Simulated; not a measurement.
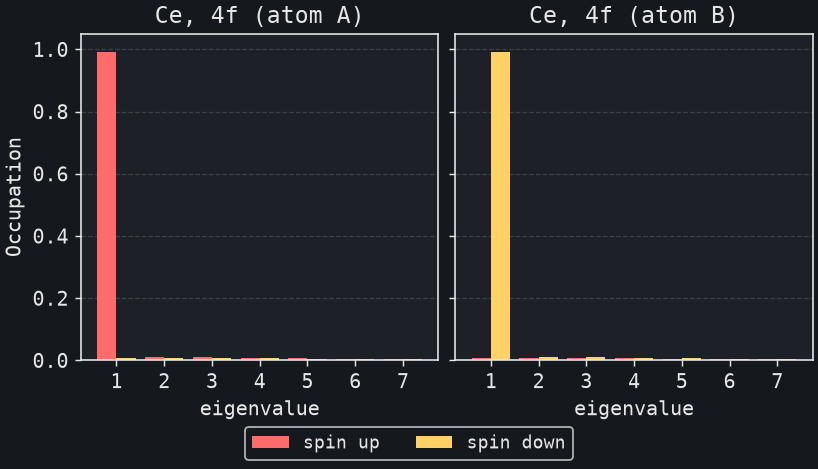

Eigenvalues of the local occupation matrix of the f shell, one panel for each unlike atom (Löwdin-orthogonalised atomic projectors).

System: CeNiAs, space group P-6m2 (No. 187), 6 atoms in the cell, CeNiAs type.

Level of theory: DFT LDA+U, scalar-relativistic, plane waves, PAW, Ueff = 6 eV on Ce f, spin-polarised, 4×4×2 k mesh, Gaussian smearing of 0.05 eV.

Q: What configuration do these occupations show?

A: Counting eigenvalues over 0.6 as filled, Ce (atom A) has 1 filled f state (f¹), 1 up and 0 down; the eigenvalues sum to 1.1; Ce (atom B) has 1 filled f state (f¹), 0 up and 1 down; the eigenvalues sum to 1.1.

The run may have settled in a state above the lowest, so this need not be the ground state. The k mesh is coarse for this system.

The LDA+U single point behind this (6 atoms in its input) needed 15 s of wall time on 4 threads of Arm Neoverse V2, with a peak memory of 0.62 GiB. The host was shared with other jobs. The program was a development build.
